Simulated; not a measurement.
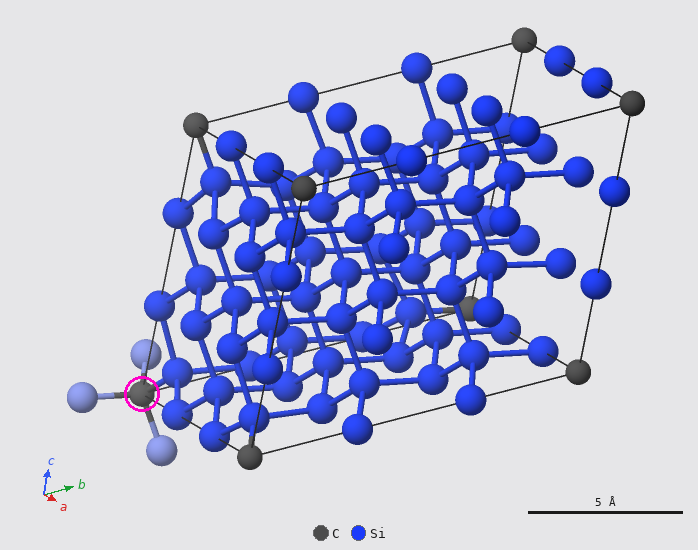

The structure above is drawn in ball-and-stick style and viewed slightly off an axis. Thin lines show the simulation cell, with boundary atoms drawn in all their periodic places. The neighbours of the ringed atom that lie outside the box are added in fainter colours.

Size of the cell: a = 11.52 Å, b = 11.52 Å, c = 11.52 Å, α = 60.00°, β = 60.00°, γ = 60.00°.

A stick is drawn for C–Si up to 2.17 Å, Si–Si up to 2.58 Å (cut-off distances).

The composition is Si$_{53}$C.

What kind of lattice is this?

Answer. Face-centred cubic.

What sits at the ringed site, and what is around it?

Answer. It is the only carbon atom in the cell, bonded to four Si in a tetrahedral arrangement at about 2.0 Å.

In how many dimensions do the bonds extend?

Answer. The bonds build a three-dimensional framework.

Starting structure: a measured structure from the Crystallography Open Database, repeated into a supercell with a point defect put in. The atoms were relaxed in a fixed cell with DFT, PBE, plane-wave PAW, scalar-relativistic, frozen cores.

Cost: the run behind this (54 atoms in its input) needed 77 s of wall time on 4 threads of Intel Xeon Platinum 8488C (Sapphire Rapids), with a peak memory of 3.6 GiB. The host was shared, so the time is rough. The program was a development build.
